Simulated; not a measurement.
## MoSe₂: single-point calculation

The run: single-point calculation of MoSe₂ (P6₃/mmc, 6 atoms in the cell). Method and program: DFT, r2SCAN, PAW with the program's default frozen-core files, scalar-relativistic; levels and slopes on a fine mesh, no spin polarisation.

The structure derives from an entry of the Crystallography Open Database. Figures and captions count atoms from 1; the log counts them from 0 in places.

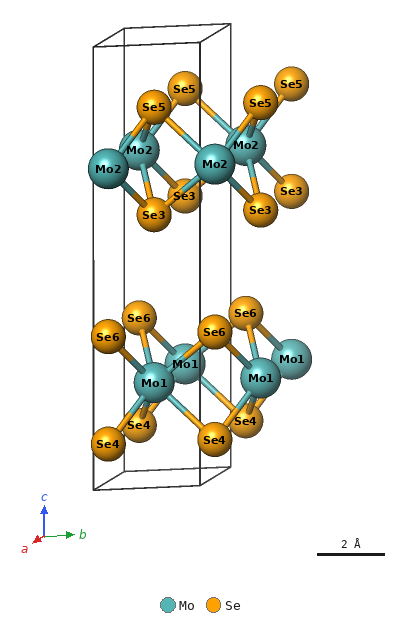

*The structure as given in the input (ball-and-stick view of the cell of the calculation, repeated 2 × 2 × 1, seen slightly off an axis; atoms are numbered from 1 in the order of the input).*

Near neighbours in the crystal (not all of them lie inside the picture): Mo has 6 Se at 2.53 Å; Se has 3 Mo at 2.53 Å.

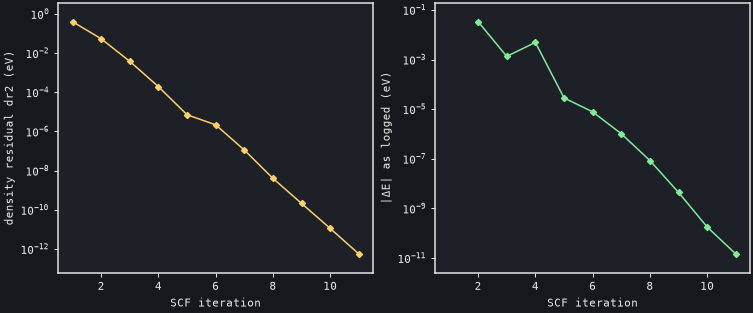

*Convergence of the self-consistent field: density residual dr2 and size of the energy change against the SCF iteration.*

The residual falls at every step.

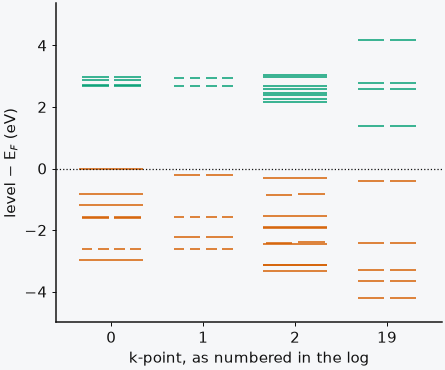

*Kohn–Sham levels near the Fermi level (dotted) at the few k-points that the log prints; levels within 0.02 eV of each other stand side by side.*

Among these points the highest filled and lowest empty levels are 1.37 eV apart; the gap on the full mesh, 1.27 eV, has an edge at a point that isn't printed.

These pictures come from the run below.

Input file
```yaml
crystal:
  lattice:
    - [3.32067149861, 0.0, 0.0]
    - [-1.6603357493, 2.87578587542, 0.0]
    - [0.0, 0.0, 13.64447639823]
  atoms:
    - { symbol: Mo, position: [0.333333333333, 0.666666666667, 0.25] }
    - { symbol: Mo, position: [0.666666666667, 0.333333333333, 0.75] }
    - { symbol: Se, position: [0.333333333333, 0.666666666667, 0.628799957841] }
    - { symbol: Se, position: [0.666666666667, 0.333333333333, 0.128799957841] }
    - { symbol: Se, position: [0.333333333333, 0.666666666667, 0.871200042159] }
    - { symbol: Se, position: [0.666666666667, 0.333333333333, 0.371200042159] }
kpoints:
  mp_grid: { grid: [8, 8, 2] }
scf:
  occupations: { method: fixed }
hamiltonian:
  xc: r2scan
  pseudopotentials: { kind: paw }
output:
  forces: true
  stress: true
  eigenvalues: true
  eigenstates:
    nscf_kmesh: { grid: [12, 12, 4] }
    de_dk: true
    e_range: [-9, 11.2224006192]
checkpoint:
  write: ck
  write_wavefunctions: false
```

Run as:
```bash
dft run input.yaml --threads 1 --pin off --max-ram 3072MiB --backend cpu --events-out ev --progress --plain --runs-dir out
```

Output
```
Engine: dft, aarch64-unknown-linux-gnu
Pseudopotentials: kind: paw
Pseudopotential: Mo, paw, valence charge 14, recommended cutoff 500 eV (meta_gga), Mo.paw
Pseudopotential: Se, paw, valence charge 16, recommended cutoff 500 eV (meta_gga), Se.paw
Functional definition: r2SCAN
  parameter k0 = 0.174
  parameter k1 = 0.065
  parameter a1 = 4.9479
  exchange = r2scan_x(k0 = k0, k1 = k1, a1 = a1)
  correlation = r2scan_c
Crystal: 6 atoms, lattice volume = 130.298 Å³
Basis set: ecut = 500 eV, 3277 PW (Γ), exchange–correlation on 100×100×400 points (64 copies of the dense FFT grid, shifted against one another)
Bands: 56, of which v1, the nominal top of the filled ones, is band 46 counted from 1 (45 counted from 0)
Symmetry: 24 space group operations
Space group: P63/mmc (ITA 194), of the structure as read, at distance tolerance 5.1e-5 Å
k-points: 20 of 128
Non-local potential: Mo, projectors of the file, l = 0: 3, l = 1: 2, l = 2: 2, l = 3: 1
Non-local potential: Se, projectors of the file, l = 0: 2, l = 1: 2, l = 2: 3, l = 3: 1
PAW form: soft (Blöchl's): semilocal exchange-correlation on the pseudo side does not see the compensation charge
PAW frozen core: Mo, regenerated for the run's functional (the file was generated under x = pbe(κ = 0.804, μ = 0.2195149727645171), c = pbe(β = 0.06672455060314922))
PAW frozen core: Se, regenerated for the run's functional (the file was generated under x = pbe(κ = 0.804, μ = 0.2195149727645171), c = pbe(β = 0.06672455060314922))
PAW one-centre angular grid: Mo, 590 points (default); XC on 160 Gauss nodes
PAW one-centre angular grid: Se, 590 points (default); XC on 160 Gauss nodes
Initial density: superposition of atomic densities (neutral atoms: chi_scale 0, normalization atom), corrected by the library's trained network
Initial wavefunctions: pseudopotential atomic-orbital guess
Functional: x = r2scan, c = r2scan; τ floored in thin density (d = 2e-4 eV/Å³)
SCF iter   1: F=—  HF=-31852.162464 eV  |F-HF|=—  |Δ(HF+E_count)|=         —  Δρ=1.20e-2  dr2=4.00e-1  dr2_τ=6.69e-2  ethr=1.77e-3  ⟨swp⟩=4.9  Hψ=3440  notcnv=0  defer=139
preconditioner: auto → Resta (q_TF=auto, 2.575 Å⁻¹)  ε∞=5.7  [insulator: Δε(μ)=1.264 eV  Ē_g=9.036 eV  n_scr=40 (ndim 8)  ℏωp=19.5 eV  f_vac=0.119  ε∞_Penn≈5.7]
SCF iter   2: F=—  HF=-31852.195851 eV  |F-HF|=—  |Δ(HF+E_count)|=   3.34e-2  Δρ=5.47e-3  dr2=5.38e-2  dr2_τ=2.22e-2  ethr=4.34e-4  ⟨swp⟩=2.2  Hψ=1650  notcnv=0  defer=144
SCF iter   3: F=—  HF=-31852.194512 eV  |F-HF|=—  |Δ(HF+E_count)|=   1.34e-3  Δρ=2.87e-3  dr2=3.78e-3  dr2_τ=2.81e-4  ethr=5.85e-5  ⟨swp⟩=2.1  Hψ=1354  notcnv=0  defer=158
SCF iter   4: F=—  HF=-31852.199394 eV  |F-HF|=—  |Δ(HF+E_count)|=   4.88e-3  Δρ=3.06e-4  dr2=1.93e-4  dr2_τ=2.05e-5  ethr=4.11e-6  ⟨swp⟩=2.6  Hψ=1628  notcnv=0  defer=158
SCF iter   5: F=—  HF=-31852.199365 eV  |F-HF|=—  |Δ(HF+E_count)|=   2.84e-5  Δρ=7.36e-5  dr2=7.08e-6  dr2_τ=4.57e-7  ethr=2.10e-7  ⟨swp⟩=2.0  Hψ=1960  notcnv=0  defer=158
SCF iter   6: F=—  HF=-31852.199357 eV  |F-HF|=—  |Δ(HF+E_count)|=   7.76e-6  Δρ=3.40e-5  dr2=2.17e-6  dr2_τ=1.16e-7  ethr=7.70e-9  ⟨swp⟩=2.0  Hψ=1980  notcnv=0  defer=46
SCF iter   7: F=—  HF=-31852.199358 eV  |F-HF|=—  |Δ(HF+E_count)|=   1.02e-6  Δρ=7.80e-6  dr2=1.12e-7  dr2_τ=3.91e-9  ethr=2.36e-9  ⟨swp⟩=2.0  Hψ=1440  notcnv=0  defer=46
SCF iter   8: F=—  HF=-31852.199359 eV  |F-HF|=—  |Δ(HF+E_count)|=   8.48e-8  Δρ=1.65e-6  dr2=4.00e-9  dr2_τ=1.14e-10  ethr=1.22e-10  ⟨swp⟩=2.0  Hψ=1440  notcnv=0  defer=46
SCF iter   9: F=—  HF=-31852.199359 eV  |F-HF|=—  |Δ(HF+E_count)|=   4.41e-9  Δρ=3.58e-7  dr2=2.10e-10  dr2_τ=9.88e-12  ethr=4.34e-12  ⟨swp⟩=2.0  Hψ=1440  notcnv=0  defer=46
SCF iter  10: F=—  HF=-31852.199359 eV  |F-HF|=—  |Δ(HF+E_count)|=  1.78e-10  Δρ=8.02e-8  dr2=1.11e-11  dr2_τ=4.29e-13  ethr=1.00e-12  ⟨swp⟩=2.0  Hψ=1306  notcnv=0  defer=46
SCF iter  11: F=-31852.199359 eV  HF=-31852.199359 eV  |F-HF|=0.00e0  |Δ(HF+E_count)|=  1.46e-11  Δρ=1.39e-8  dr2=5.53e-13  dr2_τ=1.09e-14  ethr=1.00e-12  ⟨swp⟩=12.8  Hψ=5465  notcnv=0
SCF 1 converged in 11 iterations: F = -31852.199359 eV  dr2 = 5.53e-13
  greatest PAW one-centre occupation: 1.000 electrons in one spin orbital (limit 2), on the Se atom at site 5 (counted from 0), in its partial waves of l = 2
NSCF: frozen V_eff on 57 k-points
SCF converged after 11 iterations
Free energy (F): -31852.199359 eV
Harris-Foulkes:  -31852.199359 eV  (|F-HF|=0.00e0)
Internal energy: -31852.199359 eV  (E = F + TS)
E sigma→0 (E₀):  -31852.199359 eV
Fermi energy:    10.912362 eV
--- Per-component energies (eV) ---
  E_band       = -1821.388982
  E_kinetic    = 1356.427303
  E_local      = -13044.617198  (includes V_loc(G=0)·N_el)
  E_nonlocal   = -2094.987829
  E_hartree    = 6153.155970
  E_xc         = -751.222857
  E_vxc        = -936.577661  (∫ρ·V_xc dr)
  E_paw        = -14135.083307  (= ΣΔE_a)
  E_vpaw       = 537.499297  (= ΣTr[D̂ρ^β])
  E_aug_tail   = -0.000822  (compensation charges beyond the density's cutoff)
  E_vtau       = 54.555954  (kinetic-family band-sum trace: ∫τ·v_τ [+ j·A + Jᵃ·Aᵃ] dr)
  E_ewald      = -9328.369130
  E_core_change = -7.501488  (= ΣΔE_core)
  E_smearing   = -0.000000  (= −TS)
  E_closure    = 0.000000  (closes the sum)
  Σ components = -31852.199359   (vs F -31852.199359, Δ=0.00e0)
--- Forces (eV/Å), atoms counted from 1 ---
  atom   1  Mo    -0.00000000     0.00000000     0.00000000
  atom   2  Mo     0.00000000     0.00000000     0.00000000
  atom   3  Se    -0.00000000    -0.00000000    -0.00062760
  atom   4  Se     0.00000000     0.00000000    -0.00062760
  atom   5  Se    -0.00000000    -0.00000000     0.00062760
  atom   6  Se     0.00000000     0.00000000     0.00062760
  max |Σ_I F_I| component: 8.96e-18 eV/Å
--- Stress (GPa, compression-positive) ---
       -0.017973      -0.000000       0.000000
       -0.000000      -0.017973       0.000000
        0.000000       0.000000       0.003168
  P = ⅓ Tr σ = -0.0109 GPa (-0.109 kbar)
--- Band table (eV; the first three rows and the last of 20) ---
  k-point 0: bands = ["-52.1816", "-52.1816", "-37.5942", "-37.5942", "-37.5942", "-37.5942", "-37.5937", "-37.5937", "-37.5937", "-37.5937", "-37.5548", "-37.5548", "-37.5547", "-37.5547", "-37.5536", "-37.5536", "-37.5535", "-37.5535", "-37.5384", "-37.5383", "-37.5358", "-37.5357", "-25.5798", "-25.5798", "-25.4225", "-25.4225", "-25.4225", "-25.4225", "-4.2503", "-4.1124", "-3.1879", "-2.9720", "4.6316", "5.3529", "7.9358", "8.2938", "8.2938", "8.3014", "8.3014", "9.3139", "9.3139", "9.3356", "9.3356", "9.7349", "10.0935", "10.9124", "13.5834", "13.5834", "13.6151", "13.6151", "13.8027", "13.8027", "13.8978", "13.8978", "16.6288", "17.1877"]
  k-point 1: bands = ["-52.1816", "-52.1816", "-37.5942", "-37.5942", "-37.5942", "-37.5942", "-37.5937", "-37.5937", "-37.5937", "-37.5937", "-37.5548", "-37.5548", "-37.5548", "-37.5548", "-37.5536", "-37.5536", "-37.5536", "-37.5536", "-37.5384", "-37.5384", "-37.5357", "-37.5357", "-25.5798", "-25.5798", "-25.4225", "-25.4225", "-25.4225", "-25.4225", "-4.1875", "-4.1875", "-3.0743", "-3.0743", "4.9441", "4.9441", "8.2976", "8.2976", "8.2976", "8.2976", "8.6840", "8.6840", "9.3248", "9.3248", "9.3248", "9.3248", "10.6982", "10.6982", "13.5957", "13.5957", "13.5957", "13.5957", "13.8538", "13.8538", "13.8538", "13.8538", "16.9382", "16.9382"]
  k-point 2: bands = ["-52.1782", "-52.1782", "-37.5940", "-37.5940", "-37.5938", "-37.5938", "-37.5935", "-37.5935", "-37.5931", "-37.5931", "-37.5549", "-37.5548", "-37.5548", "-37.5548", "-37.5539", "-37.5539", "-37.5537", "-37.5536", "-37.5381", "-37.5380", "-37.5355", "-37.5353", "-25.5712", "-25.5712", "-25.4612", "-25.4612", "-25.4313", "-25.4313", "-4.0344", "-3.8991", "-3.0683", "-2.8651", "4.8895", "5.6043", "7.5975", "7.7715", "7.7932", "8.4630", "8.5013", "8.5159", "8.9778", "9.0057", "9.3629", "10.0695", "10.0861", "10.6207", "13.0719", "13.1822", "13.3142", "13.3623", "13.4829", "13.6043", "13.8727", "13.9498", "17.5708", "18.1730"]
  k-point 19: bands = ["-52.1560", "-52.1560", "-37.5926", "-37.5926", "-37.5917", "-37.5917", "-37.5906", "-37.5906", "-37.5904", "-37.5904", "-37.5564", "-37.5564", "-37.5556", "-37.5556", "-37.5546", "-37.5546", "-37.5542", "-37.5542", "-37.5362", "-37.5362", "-37.5332", "-37.5332", "-25.6376", "-25.6376", "-25.5600", "-25.5600", "-25.5142", "-25.5142", "-2.1698", "-2.1698", "-2.0199", "-2.0199", "5.4643", "5.4643", "5.5789", "5.5789", "6.7147", "6.7147", "7.2455", "7.2455", "7.6099", "7.6099", "8.4952", "8.4952", "10.4957", "10.4957", "12.2848", "12.2848", "13.4902", "13.4902", "13.6983", "13.6983", "15.1008", "15.1008", "17.3590", "17.3590"]
--- Fermi surface from the table of eigenstates not read: on its mesh, or on one of the eight of every second point, the electrons fill whole bands (an insulator's do; a metal wants a denser output.eigenstates.nscf_kmesh) ---
```

Results in brief

| quantity | value |
| --- | --- |
| outcome | converged |
| space group (tolerance 0.01 Å) | P6₃/mmc (194) |
| electrons treated | 92 |
| free energy | −31852.1994 eV |
| Fermi energy | 10.912 eV |
| gap on the k-point mesh | 1.27 eV |
| pressure | −0.01 GPa |
| largest force (length of the vector) | 0.001 eV/Å |
| hardware | 1 thread of Arm Neoverse V2, 24 GiB of memory available, shared host |
| wall time | 48 s |
| peak memory | 0.71 GiB |
